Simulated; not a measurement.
**WO₃: an internal coordinate against the cell**

A grid of calculations on WO3 (P4/nmm, No. 129; 8 atoms in the cell), to see where the energy is lowest and how it rises around there.

Program: an electronic-structure code. Level of theory: DFT PBEsol, scalar-relativistic, plane waves, PAW. These are calculated values, not measurements.

17 further runs of the same task are left out: 17 set aside as unsound or not needed.

## 1. The starting structure

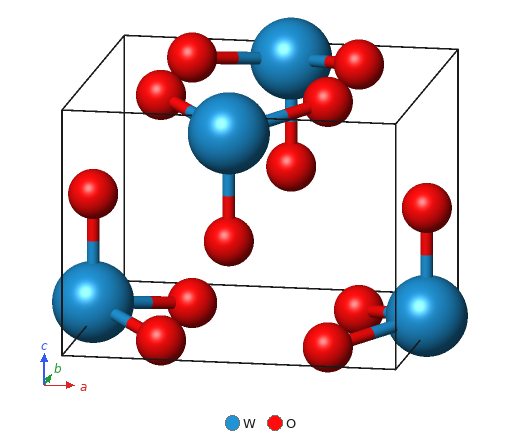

Start, viewed slightly off an axis; tungsten blue, oxygen red. Atoms on the faces are drawn again on the opposite ones.

Coordinates:

```cif
data_structure
_symmetry_space_group_name_H-M 'P 1'
_symmetry_Int_Tables_number 1
_cell_length_a 5.3031
_cell_length_b 5.3031
_cell_length_c 3.9348
_cell_angle_alpha 90.000
_cell_angle_beta 90.000
_cell_angle_gamma 90.000
_cell_volume 110.66
loop_
_atom_site_label
_atom_site_type_symbol
_atom_site_fract_x
_atom_site_fract_y
_atom_site_fract_z
_atom_site_occupancy
W1 W 0.50000 0.00000 0.93360 1
W2 W 0.00000 0.50000 0.06640 1
O1 O 0.25000 0.75000 0.00000 1
O2 O 0.75000 0.75000 0.00000 1
O3 O 0.75000 0.25000 0.00000 1
O4 O 0.25000 0.25000 0.00000 1
O5 O 0.50000 0.00000 0.49400 1
O6 O 0.00000 0.50000 0.50600 1
```

The structure comes from the Crystallography Open Database.

## 2. Quick check of gap, pressure and forces

The input, input.yaml:

```yaml
crystal:
  lattice:
    - [5.3031, 0.0, 0.0]
    - [0.0, 5.3031, 0.0]
    - [0.0, 0.0, 3.9348]
  atoms:
    - { symbol: W, position: [0.5, 0.0, 0.9336] }
    - { symbol: W, position: [0.0, 0.5, 0.0664] }
    - { symbol: O, position: [0.25, 0.75, 0.0] }
    - { symbol: O, position: [0.75, 0.75, 0.0] }
    - { symbol: O, position: [0.75, 0.25, 0.0] }
    - { symbol: O, position: [0.25, 0.25, 0.0] }
    - { symbol: O, position: [0.5, 0.0, 0.494] }
    - { symbol: O, position: [0.0, 0.5, 0.506] }
basis:
  ecutwfc: 520.0
kpoints:
  mp_grid: { grid: [4, 4, 4] }
hamiltonian:
  xc: pbesol
  pseudopotentials: { kind: paw, paw: { folder: soft_1 } }
scf:
  occupations: { method: gaussian, width: 0.1 }
output:
  forces: true
  stress: true
  eigenvalues: true
```

Launch:

```sh
> dft run input.yaml --threads 2 --pin off --max-ram 4096MiB --backend cpu --events-out ev --progress --plain --runs-dir out
```

Output, shortened:

```text
Warning: <dir> the record states the generating functional pbe (its physics header spells it `PBE`), which answers neither for hamiltonian.xc's functional nor for the pbesol family's — results may be inconsistent (PPs are generated against a specific XC)
[...]
Warning: RAYON_NUM_THREADS=2 ignored (pool sized by the plan → 2); use --threads N
[...]
Pseudopotentials: kind: paw
Pseudopotential: W, paw, valence charge 14, recommended cutoff 420 eV (normal), <dir>
Pseudopotential: O, paw, valence charge 6, recommended cutoff 420 eV (normal), <dir>
Functional definition: PBEsol
[...]
Crystal: 8 atoms, lattice volume = 110.658 Å³
Basis set: ecut = 520 eV, 2963 PW (Γ), exchange–correlation on 80×80×60 points (8 copies of the dense FFT grid, shifted against one another)
[...]
SCF converged after 9 iterations
Free energy (F): -23882.483272 eV
[...]
E sigma→0 (E₀):  -23882.483272 eV
Entropy (-TS):   -0.000001 eV (-0.000 meV/atom)
Fermi energy:    6.296193 eV
[...]
--- Forces (eV/Å), atoms counted from 1 ---
  atom   1  W      0.00000000     0.00000000     0.64557469
  atom   2  W      0.00000000     0.00000000    -0.64557469
  atom   3  O      0.00000000     0.00000000     0.00000000
  atom   4  O      0.00000000    -0.00000000     0.00000000
  atom   5  O      0.00000000     0.00000000     0.00000000
  atom   6  O      0.00000000    -0.00000000     0.00000000
  atom   7  O      0.00000000     0.00000000    -0.82725607
  atom   8  O      0.00000000     0.00000000     0.82725607
[...]
--- Stress (GPa, compression-positive) ---
        1.361932       0.000000       0.000000
        0.000000       1.361932       0.000000
        0.000000       0.000000       4.972560
  P = ⅓ Tr σ = 2.5655 GPa (25.655 kbar)
--- Band table (eV; the first three rows and the last of 18) ---
[...]
```

Wall time 6.8 s (2 threads of Arm Neoverse N1, shared host); peak memory 0.42 GiB.

From the probe: pressure 2.6 GPa, largest force 0.83 eV/Å, gap on this mesh 0.58 eV. With stress or forces this large, a rough relaxation on a coarse mesh goes ahead of the careful one.

## 3. Rough relaxation on the coarse mesh

input.yaml, as its differences from that of step 2:

```diff
@@ -17,3 +17,3 @@
 kpoints:
-  mp_grid: { grid: [4, 4, 4] }
+  mp_grid: { grid: [4, 4, 6] }
 hamiltonian:
@@ -27 +27,6 @@
   eigenvalues: true
+relax:
+  adjacent_minimum: "off"
+  f_tol: 0.05
+  max_steps: 80
+  cell: { stress_tol: 0.5 }
```

Launch:

```sh
> dft run input.yaml --threads 2 --pin off --max-ram 4096MiB --backend cpu --events-out ev --progress --plain --runs-dir out
```

Output:

```text
Warning: <dir> the record states the generating functional pbe (its physics header spells it `PBE`), which answers neither for hamiltonian.xc's functional nor for the pbesol family's — results may be inconsistent (PPs are generated against a specific XC)
Warning: <dir> the record states the generating functional pbe (its physics header spells it `PBE`), which answers neither for hamiltonian.xc's functional nor for the pbesol family's — results may be inconsistent (PPs are generated against a specific XC)
Warning: RAYON_NUM_THREADS=2 ignored (pool sized by the plan → 2); use --threads N
Engine: dft, aarch64-unknown-linux-gnu
[... 4 set-up lines as earlier in the session ...]
  exchange = pbesol_x
  correlation = pbesol_c
Crystal: 8 atoms, lattice volume = 110.658 Å³
Basis set: ecut = 520 eV, 2963 PW (Γ), exchange–correlation on 80×80×60 points (8 copies of the dense FFT grid, shifted against one another)
Bands: 40, of which v1, the nominal top of the filled ones, is band 32 counted from 1 (31 counted from 0)
Symmetry: 16 space group operations
Space group: P4/nmm (ITA 129), of the structure as read, at distance tolerance 4.8e-5 Å
k-points: 24 of 96
Non-local potential: W, projectors of the file, l = 0: 3, l = 1: 2, l = 2: 2, l = 3: 1
Non-local potential: O, projectors of the file, l = 0: 2, l = 1: 2, l = 2: 1
PAW form: soft (Blöchl's): semilocal exchange-correlation on the pseudo side does not see the compensation charge
PAW frozen core: W, regenerated for the run's functional, and the local potential with it (the file was generated under x = pbe(κ = 0.804, μ = 0.2195149727645171), c = pbe(β = 0.06672455060314922))
PAW frozen core: O, regenerated for the run's functional, and the local potential with it (the file was generated under x = pbe(κ = 0.804, μ = 0.2195149727645171), c = pbe(β = 0.06672455060314922))
PAW one-centre angular grid: W, 590 points (default); XC on 64 Gauss nodes
PAW one-centre angular grid: O, 110 points (default); XC on 64 Gauss nodes
Initial density: superposition of atomic densities (chi_scale 0.1, normalization cell, long waves kept (reshape's long-wave potential 0.00 eV rms))
Initial wavefunctions: pseudopotential atomic-orbital guess
Functional: x = pbesol(κ = 0.804, μ = 0.12345679012345678), c = pbesol(β = 0.046)
SCF iter   1: F=—  HF=-23885.700612 eV  |F-HF|=—  |Δ(HF+E_count)|=         —  Δρ=1.17e-1  dr2=1.46e1  ethr=3.10e-3  ⟨swp⟩=5.5  Hψ=3503  notcnv=0
preconditioner: auto → Resta (q_TF=auto, 2.490 Å⁻¹)  ε∞=4.7  [insulator: Δε(μ)=2.529 eV  Ē_g=12.632 eV  σ=0.100 eV  W_gap=1.00  n_scr=30 (ndim 8)  ℏωp=24.5 eV  f_vac=0.112  D(μ)=0.00/eV (n_scr^D=0)  ε∞_Penn≈4.7]
SCF iter   2: F=—  HF=-23882.784368 eV  |F-HF|=—  |Δ(HF+E_count)|=    2.92e0  Δρ=5.14e-2  dr2=1.64e0  ethr=3.10e-3  ⟨swp⟩=3.0  Hψ=2006  notcnv=0  defer=50
preconditioner: auto → LDOS  [metal: Δε(μ)=0.053 eV  Ē_g=11.324 eV  σ=0.100 eV  W_gap=0.29  n_scr=30 (ndim 8)  ℏωp=24.5 eV  f_vac=0.134  D(μ)=1.27/eV (n_scr^D=4)  β→1.0]
SCF iter   3: F=—  HF=-23882.554883 eV  |F-HF|=—  |Δ(HF+E_count)|=   2.29e-1  Δρ=1.75e-2  dr2=3.58e-1  ethr=2.56e-3  ⟨swp⟩=2.1  Hψ=1638  notcnv=0  defer=52
SCF iter   4: F=—  HF=-23882.600486 eV  |F-HF|=—  |Δ(HF+E_count)|=   4.56e-2  Δρ=2.23e-2  dr2=5.23e-1  ethr=5.59e-4  ⟨swp⟩=2.0  Hψ=1628  notcnv=0  defer=52
SCF iter   5: F=—  HF=-23882.502236 eV  |F-HF|=—  |Δ(HF+E_count)|=   9.83e-2  Δρ=4.58e-3  dr2=2.32e-2  ethr=5.59e-4  ⟨swp⟩=2.2  Hψ=1475  notcnv=0  defer=50
SCF iter   6: F=—  HF=-23882.498055 eV  |F-HF|=—  |Δ(HF+E_count)|=   4.18e-3  Δρ=8.26e-4  dr2=6.88e-4  ethr=3.62e-5  ⟨swp⟩=2.3  Hψ=1474  notcnv=0  defer=48
SCF iter   7: F=—  HF=-23882.498056 eV  |F-HF|=—  |Δ(HF+E_count)|=   4.16e-7  Δρ=1.17e-4  dr2=1.14e-5  ethr=1.08e-6  ⟨swp⟩=2.2  Hψ=1378  notcnv=0  defer=48
SCF iter   8: F=—  HF=-23882.498079 eV  |F-HF|=—  |Δ(HF+E_count)|=   2.40e-5  Δρ=1.58e-5  dr2=2.56e-7  ethr=1.77e-8  ⟨swp⟩=2.0  Hψ=1609  notcnv=0  defer=48
SCF iter   9: F=-23882.498080 eV  HF=-23882.498080 eV  |F-HF|=3.61e-9  |Δ(HF+E_count)|=   4.64e-8  Δρ=3.62e-6  dr2=4.04e-9  ethr=1.56e-10  ⟨swp⟩=10.5  Hψ=4161  notcnv=0
SCF 1 converged in 9 iterations: F = -23882.498080 eV  dr2 = 4.04e-9
relax step   1: F+E_penalty+E_count = -23882.49807954 eV  Δ(F+E_penalty+E_count) = +0.000e0 eV  max|allowed force component| = 8.555e-1 eV/Å  Δτ_max = 0.0000 Å  P = +2.547 GPa  Ω = 110.658 Å³  (9 SCF iters, dr2 threshold 1.00e-7 eV, accepted)
Crystal: 8 atoms, lattice volume = 111.538 Å³
Basis set: ecut = 520 eV, 3019 PW (Γ), exchange–correlation on 80×80×60 points (8 copies of the dense FFT grid, shifted against one another)
Initial density: handed on by an earlier stage of this run
Initial wavefunctions: those handed on with the density
iter 1 solved again at ethr=9.65e-6 eV; its pass at ethr=3.10e-3 eV (dr2=6.18e-3 eV) is discarded
SCF iter   1: F=—  HF=-23882.517680 eV  |F-HF|=—  |Δ(HF+E_count)|=         —  Δρ=2.52e-3  dr2=5.66e-3  ethr=9.65e-6  ⟨swp⟩=2.1  Hψ=4391  notcnv=0
preconditioner: auto → Resta (q_TF=auto, 2.487 Å⁻¹)  ε∞=5.5  [insulator: Δε(μ)=0.556 eV  Ē_g=11.443 eV  σ=0.100 eV  W_gap=1.00  n_scr=30 (ndim 8)  ℏωp=24.4 eV  f_vac=0.200  D(μ)=0.00/eV (n_scr^D=0)  ε∞_Penn≈5.5]
SCF iter   2: F=—  HF=-23882.516264 eV  |F-HF|=—  |Δ(HF+E_count)|=   1.42e-3  Δρ=1.18e-3  dr2=1.36e-3  ethr=8.84e-6  ⟨swp⟩=2.0  Hψ=1364  notcnv=0
SCF iter   3: F=—  HF=-23882.515967 eV  |F-HF|=—  |Δ(HF+E_count)|=   2.97e-4  Δρ=6.21e-4  dr2=4.41e-4  ethr=2.12e-6  ⟨swp⟩=2.0  Hψ=1438  notcnv=0
SCF iter   4: F=—  HF=-23882.515861 eV  |F-HF|=—  |Δ(HF+E_count)|=   1.06e-4  Δρ=1.52e-4  dr2=2.71e-5  ethr=6.89e-7  ⟨swp⟩=2.0  Hψ=1379  notcnv=0
SCF iter   5: F=—  HF=-23882.515882 eV  |F-HF|=—  |Δ(HF+E_count)|=   2.17e-5  Δρ=9.71e-5  dr2=1.12e-5  ethr=4.23e-8  ⟨swp⟩=2.1  Hψ=1453  notcnv=0
SCF iter   6: F=—  HF=-23882.515884 eV  |F-HF|=—  |Δ(HF+E_count)|=   1.48e-6  Δρ=3.71e-5  dr2=1.60e-6  ethr=1.75e-8  ⟨swp⟩=2.0  Hψ=1388  notcnv=0
SCF iter   7: F=-23882.515887 eV  HF=-23882.515887 eV  |F-HF|=3.92e-7  |Δ(HF+E_count)|=   2.78e-6  Δρ=8.33e-6  dr2=1.05e-7  ethr=1.25e-9  ⟨swp⟩=5.5  Hψ=3560  notcnv=0
SCF 2 converged in 7 iterations: F = -23882.515887 eV  dr2 = 1.05e-7
relax step   2: F+E_penalty+E_count = -23882.51588714 eV  Δ(F+E_penalty+E_count) = -1.781e-2 eV  max|allowed force component| = 2.139e-1 eV/Å  Δτ_max = 0.0135 Å  P = -0.124 GPa  Ω = 111.538 Å³  energy of the carried Pulay correction = -1.021e-4 eV  (7 SCF iters, dr2 threshold 8.00e-7 eV, accepted)
Crystal: 8 atoms, lattice volume = 111.411 Å³
iter 1 solved again at ethr=3.05e-7 eV; its pass at ethr=3.10e-3 eV (dr2=1.95e-4 eV) is discarded
SCF iter   1: F=—  HF=-23882.517131 eV  |F-HF|=—  |Δ(HF+E_count)|=         —  Δρ=4.51e-4  dr2=1.88e-4  ethr=3.05e-7  ⟨swp⟩=2.2  Hψ=3917  notcnv=0
preconditioner: auto → Resta (q_TF=auto, 2.488 Å⁻¹)  ε∞=5.5  [insulator: Δε(μ)=0.570 eV  Ē_g=11.444 eV  σ=0.100 eV  W_gap=1.00  n_scr=30 (ndim 8)  ℏωp=24.4 eV  f_vac=0.197  D(μ)=0.00/eV (n_scr^D=0)  ε∞_Penn≈5.5]
SCF iter   2: F=—  HF=-23882.517075 eV  |F-HF|=—  |Δ(HF+E_count)|=   5.61e-5  Δρ=2.36e-4  dr2=3.43e-5  ethr=2.93e-7  ⟨swp⟩=2.3  Hψ=1440  notcnv=0
SCF iter   3: F=—  HF=-23882.517069 eV  |F-HF|=—  |Δ(HF+E_count)|=   5.90e-6  Δρ=1.04e-4  dr2=9.80e-6  ethr=5.36e-8  ⟨swp⟩=2.0  Hψ=1410  notcnv=0
SCF iter   4: F=-23882.517068 eV  HF=-23882.517068 eV  |F-HF|=5.01e-8  |Δ(HF+E_count)|=   1.79e-6  Δρ=2.64e-5  dr2=5.95e-7  ethr=1.25e-9  ⟨swp⟩=3.4  Hψ=4021  notcnv=0
SCF 3 converged in 4 iterations: F = -23882.517068 eV  dr2 = 5.95e-7
relax step   3: F+E_penalty+E_count = -23882.51706774 eV  Δ(F+E_penalty+E_count) = -1.181e-3 eV  max|allowed force component| = 1.082e-1 eV/Å  Δτ_max = 0.0020 Å  P = -0.062 GPa  Ω = 111.411 Å³  energy of the carried Pulay correction = -8.738e-5 eV  (4 SCF iters, dr2 threshold 8.00e-7 eV, accepted)
Crystal: 8 atoms, lattice volume = 111.207 Å³
Basis set: ecut = 520 eV, 3011 PW (Γ), exchange–correlation on 80×80×60 points (8 copies of the dense FFT grid, shifted against one another)
iter 1 solved again at ethr=9.70e-7 eV; its pass at ethr=3.10e-3 eV (dr2=6.21e-4 eV) is discarded
SCF iter   1: F=—  HF=-23882.518317 eV  |F-HF|=—  |Δ(HF+E_count)|=         —  Δρ=7.84e-4  dr2=5.71e-4  ethr=9.70e-7  ⟨swp⟩=2.1  Hψ=4370  notcnv=0
preconditioner: auto → Resta (q_TF=auto, 2.488 Å⁻¹)  ε∞=5.5  [insulator: Δε(μ)=0.573 eV  Ē_g=11.444 eV  σ=0.100 eV  W_gap=1.00  n_scr=30 (ndim 8)  ℏωp=24.4 eV  f_vac=0.198  D(μ)=0.00/eV (n_scr^D=0)  ε∞_Penn≈5.5]
SCF iter   2: F=—  HF=-23882.518209 eV  |F-HF|=—  |Δ(HF+E_count)|=   1.08e-4  Δρ=4.20e-4  dr2=9.96e-5  ethr=8.92e-7  ⟨swp⟩=2.0  Hψ=1457  notcnv=0
SCF iter   3: F=—  HF=-23882.518195 eV  |F-HF|=—  |Δ(HF+E_count)|=   1.41e-5  Δρ=1.94e-4  dr2=2.13e-5  ethr=1.56e-7  ⟨swp⟩=2.0  Hψ=1368  notcnv=0
SCF iter   4: F=—  HF=-23882.518193 eV  |F-HF|=—  |Δ(HF+E_count)|=   1.79e-6  Δρ=5.78e-5  dr2=2.28e-6  ethr=3.33e-8  ⟨swp⟩=2.1  Hψ=1150  notcnv=0
SCF iter   5: F=-23882.518193 eV  HF=-23882.518193 eV  |F-HF|=2.36e-7  |Δ(HF+E_count)|=   1.04e-7  Δρ=2.03e-5  dr2=5.41e-7  ethr=1.14e-9  ⟨swp⟩=5.4  Hψ=3760  notcnv=0
SCF 4 converged in 5 iterations: F = -23882.518193 eV  dr2 = 5.41e-7
relax step   4: F+E_penalty+E_count = -23882.51819277 eV  Δ(F+E_penalty+E_count) = -1.125e-3 eV  max|allowed force component| = 1.351e-2 eV/Å  Δτ_max = 0.0048 Å  P = +0.010 GPa  Ω = 111.207 Å³  energy of the carried Pulay correction = -6.384e-5 eV  (5 SCF iters, dr2 threshold 7.31e-7 eV, accepted)
Initial wavefunctions: pseudopotential atomic-orbital guess (no wavefunctions were taken with the density)
iter 1 solved again at ethr=6.70e-8 eV; its pass at ethr=3.10e-3 eV (dr2=4.29e-5 eV) is discarded
SCF iter   1: F=—  HF=-23882.518230 eV  |F-HF|=—  |Δ(HF+E_count)|=         —  Δρ=3.68e-5  dr2=5.83e-7  ethr=6.70e-8  ⟨swp⟩=3.2  Hψ=6353  notcnv=0
preconditioner: auto → Resta (q_TF=auto, 2.488 Å⁻¹)  ε∞=5.5  [insulator: Δε(μ)=0.568 eV  Ē_g=11.439 eV  σ=0.100 eV  W_gap=1.00  n_scr=30 (ndim 8)  ℏωp=24.4 eV  f_vac=0.198  D(μ)=0.00/eV (n_scr^D=0)  ε∞_Penn≈5.5]
SCF iter   2: F=—  HF=-23882.518246 eV  |F-HF|=—  |Δ(HF+E_count)|=   1.63e-5  Δρ=1.83e-5  dr2=1.34e-7  ethr=9.11e-10  ⟨swp⟩=2.0  Hψ=1679  notcnv=0
SCF iter   3: F=—  HF=-23882.518255 eV  |F-HF|=—  |Δ(HF+E_count)|=   8.81e-6  Δρ=9.95e-6  dr2=5.75e-8  ethr=2.09e-10  ⟨swp⟩=2.5  Hψ=1436  notcnv=0
SCF iter   4: F=—  HF=-23882.518257 eV  |F-HF|=—  |Δ(HF+E_count)|=   2.44e-6  Δρ=6.01e-6  dr2=1.37e-8  ethr=8.98e-11  ⟨swp⟩=2.1  Hψ=1201  notcnv=0
SCF iter   5: F=-23882.518259 eV  HF=-23882.518259 eV  |F-HF|=6.96e-8  |Δ(HF+E_count)|=   1.58e-6  Δρ=1.63e-6  dr2=1.48e-9  ethr=1.25e-11  ⟨swp⟩=5.0  Hψ=3264  notcnv=0
SCF 5 converged in 5 iterations: F = -23882.518259 eV  dr2 = 1.48e-9
relax step   5: F+E_penalty+E_count = -23882.51825870 eV  Δ(F+E_penalty+E_count) = -6.593e-5 eV  max|allowed force component| = 1.351e-2 eV/Å  Δτ_max = 0.0000 Å  P = +0.009 GPa  Ω = 111.207 Å³  stress off target by 2.87e-1 GPa  SCF on the basis re-selected at this cell (its energy is not comparable with the rows above)  (5 SCF iters)
basis re-selected at this cell: Δ(F+E_penalty+E_count) = -6.593e-5 eV, ΔP = -0.002 GPa vs the last step (what re-selecting the basis moved, of the pressure what is left beyond the Pulay correction that the steps carried, after the strain that the cell walked since its last selection, with what the two solves' SCF thresholds leave and, on support functions, any second-order correction that the steps lacked; it is no measure of the basis error at this ecutwfc). This SCF's stress stands 2.87e-1 GPa from its target on what of the cell is left free (relax.cell.stress_tol is 5.00e-1 GPa) and its largest allowed force component is 1.35e-2 eV/Å (relax.f_tol is 5.00e-2 eV/Å): within both
SCF converged after 5 iterations
Free energy (F): -23882.518259 eV
Harris-Foulkes:  -23882.518259 eV  (|F-HF|=6.96e-8)
Internal energy: -23882.518257 eV  (E = F + TS)
E sigma→0 (E₀):  -23882.518258 eV
Entropy (-TS):   -0.000002 eV (-0.000 meV/atom)
Fermi energy:    6.204530 eV
--- Per-component energies (eV) ---
  E_band       = -715.446871
  E_kinetic    = 1833.830585
  E_local      = -5336.981414  (includes V_loc(G=0)·N_el)
  E_nonlocal   = 272.614459
  E_hartree    = 2048.514681
  E_xc         = -946.956429
  E_vxc        = -994.221051  (∫ρ·V_xc dr)
  E_paw        = -17843.699542  (= ΣΔE_a)
  E_vpaw       = -587.719360  (= ΣTr[D̂ρ^β])
  E_aug_tail   = 0.001372  (compensation charges beyond the density's cutoff)
  E_ewald      = -3910.497412
  E_core_change = 0.655443  (= ΣΔE_core)
  E_smearing   = -0.000002  (= −TS)
  E_closure    = 0.000000  (closes the sum)
  Σ components = -23882.518259   (vs F -23882.518259, Δ=0.00e0)
--- Forces (eV/Å), atoms counted from 1 ---
  atom   1  W      0.00000000     0.00000000     0.01350860
  atom   2  W      0.00000000     0.00000000    -0.01350860
  atom   3  O      0.00000000    -0.00000000     0.00000000
  atom   4  O      0.00000000     0.00000000     0.00000000
  atom   5  O      0.00000000    -0.00000000     0.00000000
  atom   6  O      0.00000000     0.00000000     0.00000000
  atom   7  O      0.00000000     0.00000000     0.00909833
  atom   8  O      0.00000000     0.00000000    -0.00909833
  max |Σ_I F_I| component: 1.73e-18 eV/Å
--- Stress (GPa, compression-positive) ---
        0.156661      -0.000000       0.000000
       -0.000000       0.156661       0.000000
        0.000000       0.000000      -0.287322
  P = ⅓ Tr σ = 0.0087 GPa (0.087 kbar)
--- Band table (eV; the first three rows and the last of 24) ---
  k-point 0: bands = ["-68.7564", "-68.7557", "-33.0894", "-33.0843", "-33.0514", "-33.0514", "-32.9826", "-32.9826", "-12.5330", "-11.7389", "-11.7037", "-11.5440", "-10.4842", "-10.4842", "-1.2967", "-0.9939", "0.2251", "1.8048", "1.8048", "2.6185", "2.9794", "2.9794", "3.1791", "3.1791", "3.3623", "4.3058", "4.3058", "4.4136", "4.6773", "4.7646", "4.7646", "5.9111", "6.4873", "7.4187", "7.4187", "10.7963", "10.8567", "10.8567", "11.3479", "11.4728"]
  k-point 1: bands = ["-68.7564", "-68.7557", "-33.1006", "-33.0952", "-33.0507", "-33.0507", "-32.9820", "-32.9820", "-12.4471", "-11.6997", "-11.4993", "-11.3868", "-10.4796", "-10.4796", "-1.2962", "-0.9940", "0.2451", "1.2618", "1.2618", "1.6819", "2.2344", "2.8744", "2.8744", "3.2672", "3.2672", "4.0499", "4.5845", "4.5845", "4.6196", "4.7666", "4.7666", "5.9130", "6.4912", "8.0712", "8.0712", "10.9673", "10.9673", "11.3461", "11.4725", "11.8920"]
  k-point 2: bands = ["-68.7565", "-68.7558", "-33.1227", "-33.1170", "-33.0494", "-33.0494", "-32.9809", "-32.9809", "-12.3250", "-11.6918", "-10.9878", "-10.9412", "-10.4703", "-10.4703", "-1.2952", "-0.9999", "0.0163", "0.2857", "0.3232", "0.6002", "0.6002", "2.5607", "2.5607", "3.1516", "3.1516", "3.7159", "4.5072", "4.7554", "4.7554", "5.3100", "5.3100", "5.9169", "6.4983", "9.2199", "9.2199", "11.2969", "11.2969", "11.3422", "11.4711", "13.1315"]
  k-point 23: bands = ["-68.7562", "-68.7562", "-33.1308", "-33.1308", "-33.0534", "-33.0534", "-32.9760", "-32.9760", "-11.9604", "-11.9604", "-10.6759", "-10.6759", "-10.5075", "-10.5075", "-1.1710", "-1.1710", "-0.6470", "-0.6470", "0.2885", "0.2885", "2.2945", "2.2945", "2.4216", "2.4216", "3.5312", "3.5312", "3.8860", "3.8860", "4.0652", "4.0652", "5.5881", "5.5881", "9.7891", "9.7891", "9.9891", "9.9891", "11.5301", "11.5301", "12.7545", "12.7545"]
--- Relaxed structure (4 steps of the walk, 4 accepted, 1 SCFs on fresh bases) ---
  F+E_penalty+E_count = -23882.51825870 eV   max|allowed force component| = 1.351e-2 eV/Å   (the final SCF, on the basis selected at the relaxed cell)
  cell:  # Å, volume = 111.2075 Å³
    - [5.310282435750011, -7.977634555655626e-35, 0.0]
    - [-7.977634555655626e-35, 5.310282435750011, 0.0]
    - [0.0, 0.0, 3.943653993215824]
  atoms:
    - { symbol: W, position: [0.5, 3.861347436654833e-36, 0.933712762326747] }
    - { symbol: W, position: [-8.157151875367285e-37, 0.5, 0.06628723767325309] }
    - { symbol: O, position: [0.25, 0.75, 4.8219828246661407e-20] }
    - { symbol: O, position: [0.75, 0.75, 4.8219828246661407e-20] }
    - { symbol: O, position: [0.75, 0.25, 4.8219828246661407e-20] }
    - { symbol: O, position: [0.25, 0.25, 4.8219828246661407e-20] }
    - { symbol: O, position: [0.5, -3.590920119047567e-37, 0.48940978788209616] }
    - { symbol: O, position: [-2.5180773180481605e-36, 0.5, 0.510590212117904] }
```

Wall time 41 s (2 threads of Arm Neoverse N1, shared host); peak memory 0.45 GiB.

The steps of the relaxation:

| step | E - E(step 1) (eV/cell) | largest force component (eV/Å) | pressure (GPa) | volume (Å³) |
| --- | --- | --- | --- | --- |
| 1 | 0.0000 | 0.8555 | 2.55 | 110.66 |
| 2 | -0.0178 | 0.2139 | -0.12 | 111.54 |
| 3 | -0.0190 | 0.1082 | -0.06 | 111.41 |
| 4 | -0.0201 | 0.0135 | 0.01 | 111.21 |
| 5 | -0.0202 | 0.0135 | 0.01 | 111.21 |

Step 1 is the start. Step 5 repeats the geometry before it on a plane-wave basis chosen anew for that cell, so its energy need not be comparable with the rows above.

|  | before | after | change |
| --- | --- | --- | --- |
| a (Å) | 5.303 | 5.310 | +0.1 % |
| b (Å) | 5.303 | 5.310 | +0.1 % |
| c (Å) | 3.935 | 3.944 | +0.2 % |
| volume (Å³/atom) | 13.83 | 13.90 | +0.5 % |
| shortest distance (Å) | 1.730 | 1.752 | +1.3 % |
| space group (0.01 Å) | P4/nmm | P4/nmm | same |

Forces and stress were held to the start's 16 operations: a distortion of lower symmetry was not tested.

(Part 1 of 3 ends here.)
